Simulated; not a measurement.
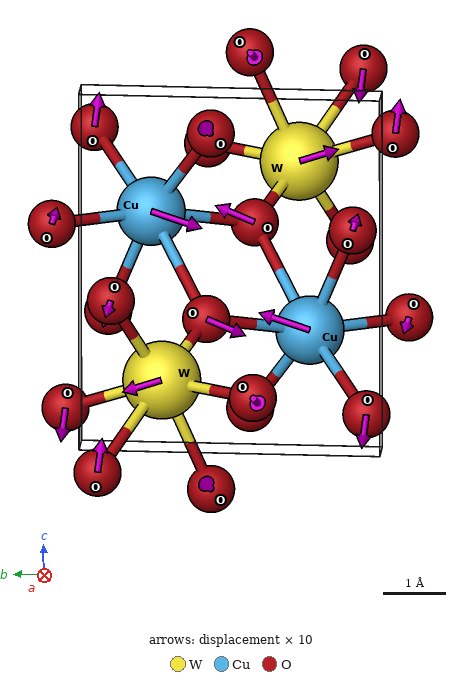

This is a relaxation of a crystal of CuWO₄ (set up in P-1). The starting structure is drawn; purple arrows show the displacements (the part carried along by the change of the cell is left out), magnified 10 times.

A ball-and-stick model of the cell of the calculation, seen from a free direction.

The run lets cell and atoms move.

Method: Kohn-Sham DFT of a periodic cell, PBEsol, built-in PAW.

Input
```yaml
crystal:
  lattice:
    - [4.6964, 0.0, 0.0]
    - [0.2074845662, 4.8691813598, 0.0]
    - [0.7315390857, 0.1347758051, 5.7810405412]
  atoms:
    - { symbol: W, position: [0.9834, 0.267, 0.8255] }
    - { symbol: W, position: [0.0166, 0.733, 0.1745] }
    - { symbol: Cu, position: [0.5038, 0.2362, 0.3379] }
    - { symbol: Cu, position: [0.4962, 0.7638, 0.6621] }
    - { symbol: O, position: [0.2155, 0.0512, 0.0964] }
    - { symbol: O, position: [0.7845, 0.9488, 0.9036] }
    - { symbol: O, position: [0.2707, 0.0956, 0.6141] }
    - { symbol: O, position: [0.7293, 0.9044, 0.3859] }
    - { symbol: O, position: [0.7757, 0.4324, 0.1231] }
    - { symbol: O, position: [0.2243, 0.5676, 0.8769] }
    - { symbol: O, position: [0.7519, 0.4171, 0.6444] }
    - { symbol: O, position: [0.2481, 0.5829, 0.3556] }
hamiltonian:
  xc: pbesol
  pseudopotentials: { kind: paw }
kpoints:
  mp_grid: { grid: [6, 6, 5] }
scf:
  occupations: { method: fermi_dirac, width: 0.05 }
output:
  forces: true
  stress: true
  eigenvalues: true
  write_density: true
  write_potential: true
  elf: true
  volumetric_format: npy
relax:
  f_tol: 0.01
  max_steps: 40
  cell: { stress_tol: 0.05 }
```

Run as
```bash
dft run input.yaml --threads 4 --pin off --max-ram 11264MiB --backend cpu --events-out ev --progress --plain --runs-dir out
```

What happened in the run?

Over 10 accepted moves (13 points after the start) the energy falls by 31.6 meV per atom. The largest force component goes from 2.9 to 0.0035 eV/Å. Pressure: −0.09 GPa at the start and 0.00 GPa at the end. The line search rejected the trial step at point 5 of the run, counted from 0. At 2 points the geometry stayed and the basis and grid were re-selected for the new cell (energy shift of 0.3 meV per atom at most each time). The largest moves relative to the cell, 0.090 Å, are those of Cu atoms. By element the largest moves are Cu 0.090 Å, O 0.071 Å, W 0.068 Å. The drawn cell changes as follows: a 4.696 → 4.682 Å (−0.3 %), b 4.874 → 4.872 Å (0.0 %), c 5.829 → 5.892 Å (+1.1 %), α 88.4° → 87.2°, β 82.8° → 82.0°, γ 87.6° → 86.6°; the volume changes by +0.4 %. Near-neighbour distances that change, for instance: W–W 3.268 → 3.119 Å, Cu–O 2.028 → 1.893 Å, Cu–O 2.298 → 2.429 Å, W–W 3.113 → 3.232 Å. Bond angles that change, for instance: O–W–O 102.6° → 97.7°, W–O–Cu 133.3° → 138.0°, O–Cu–O 96.4° → 92.1°. The space group stays P-1 (No. 2).

Cost: the PBEsol cell relaxation behind this (12 atoms in its input) took 3 min on 4 threads of AMD EPYC 7R43 (Zen 3), with a peak memory of 1 GiB. The host was shared with other jobs. The program was a development build.
